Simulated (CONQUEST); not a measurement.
**C: 7 runs along one coordinate**

System: C (P6₃/mmc, 8 atoms in the cell).
Method: Kohn-Sham DFT of a periodic cell, PBE, PseudoDojo NC PBE, no spin polarisation (CONQUEST 1.3).

The 7 runs differ only in the geometry, by an even scaling of the cell at fixed fractional positions. The structure derives from an entry of the Crystallography Open Database.

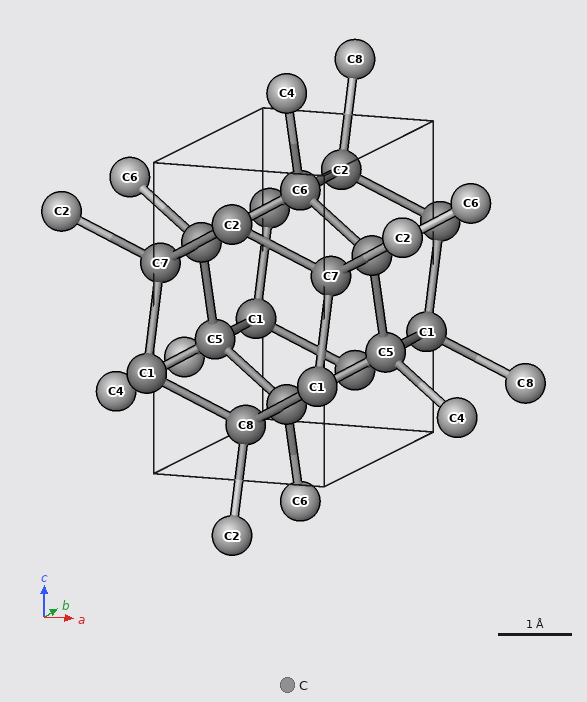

Figure 1. The structure of run 4 (ball-and-stick view of the cell of the calculation, seen slightly off an axis; neighbours outside the cell are drawn fainter; atoms are numbered from 1 in the order of the input).

**Input of run 4**
```
IO.Title C
IO.Coordinates coords.dat
IO.FractionalAtomicCoords T
IO.Iprint 2
IO.Iprint_init 1
General.NumberOfSpecies 1
General.PseudopotentialType hamann
AtomMove.TypeOfRun static
AtomMove.FullStress T
Grid.PointsAlongX 24
Grid.PointsAlongY 40
Grid.PointsAlongZ 48
DM.SolutionMethod diagon
Diag.MPMesh T
Diag.GammaCentred T
Diag.MPMeshX 10
Diag.MPMeshY 7
Diag.MPMeshZ 6
Diag.kT 0.00183747
minE.SCTolerance 1e-6
SC.MaxIters 100
IO.AtomChargeOutput T
%block ChemicalSpeciesLabel
1 12.010 C
%endblock
```

Command:
```bash
OMP_NUM_THREADS=1 Conquest
```

Lattice vectors (Å) and fractional positions of run 4:
```
   2.522100    0.000000    0.000000
   0.000000    4.118600    0.000000
   0.000000    0.000000    4.368405
C   0.000000  0.937500  0.333333
C   0.500000  0.937500  0.833333
C   0.000000  0.437500  0.666667
C   0.500000  0.437500  0.166667
C   0.000000  0.562500  0.333333
C   0.500000  0.562500  0.833333
C   0.000000  0.062500  0.666667
C   0.500000  0.062500  0.166667
```

Run 3 has the same physical settings and fractional positions; its lattice vectors (Å) are:
```
   2.505173    0.000000    0.000000
   0.000000    4.090958    0.000000
   0.000000    0.000000    4.339086
```

**Results, with one run withheld**

```tsv
run	volume per atom (Å³)	free energy per atom, from the lowest run given (meV)	pressure (GPa)	gap on the mesh (eV)
1	5.332	72.87	47.33	4.81
2	5.445	43.49	35.93	4.79
3	5.559	?	?	?
4	5.672	8.41	14.71	4.73
5	5.786	1.24	5.63	4.70
6	5.899	0.00	−2.13	4.67
7	6.012	4.22	−9.81	4.65
```

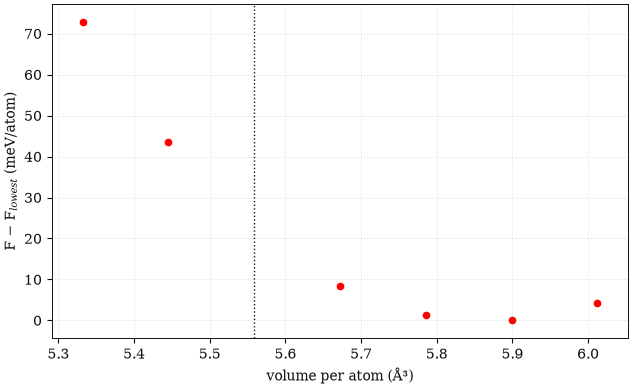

Figure 2. Free energy per atom of the runs given; the dotted line marks run 3.

Fit the runs given and predict run 3.

A cubic polynomial in V^(−2/3) (the Birch–Murnaghan form), fitted to the 6 runs given, misses them by at most 0.04 meV per atom. With x = V^(−2/3) − 0.31403 Å⁻², it reads F = 7.4702 + 2337.8 x + 1.7912e+05 x² + 1.3675e+05 x³ (meV per atom). At run 3 it gives 22.17 meV per atom, and the run itself gives 22.15. The slope of the fit gives a pressure −dF/dV of 24.54 GPa there, and the run prints 24.61 GPa. The two needn't agree exactly: the fit is approximate, and the printed stress carries an error of its own. The fit has its minimum at 5.866 Å³ per atom, where V d²F/dV² gives 405 GPa. Cell shape and fractional positions are held, so this is the stiffness under even scaling; the relaxed bulk modulus wasn't computed. The gap on the mesh goes, without turning, from 4.81 eV in run 1 to 4.65 eV in run 7; run 3 has 4.76 eV. These are gaps of this functional on this mesh, which can miss the band edges; they aren't the measured gap.

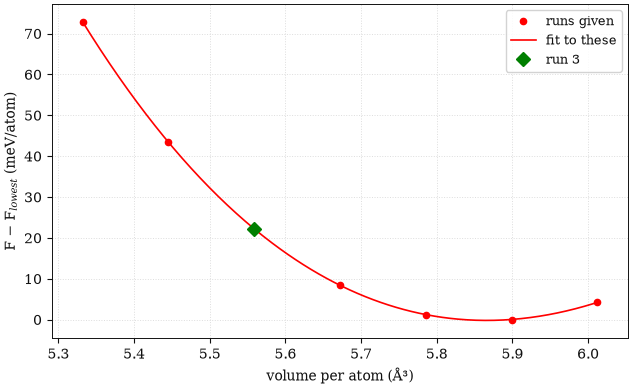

Figure 3. The fit and the withheld run.

**Some lines of the output (run 3)**
```
[...]
      Using Fermi-Dirac smearing
          DFT Total Energy                 :       -48.015287561388362 Ha
          DFT Total Energy                 :       -48.029687261438596 Ha
          DFT Total Energy                 :       -48.031826431662310 Ha
          DFT Total Energy                 :       -48.031827668541425 Ha
          DFT Total Energy                 :       -48.031828051323103 Ha
          DFT Total Energy                 :       -48.031828060681121 Ha
      |* DFT total energy        =       -48.031828060681121 Ha
    force: Average pressure:     24.60815799 GPa
```

Notes: Points of doubt noted for this run: small atomic basis. With a small basis of atomic orbitals these values can differ much from converged plane-wave results.

Run times: 7 timed runs behind this (PBE equation of state) took 97 s to 2 min of wall time each (median 1.8 min), on one thread of Intel Xeon Platinum 8259CL (Skylake/Cascade Lake). The hosts were shared, so the times are rough.
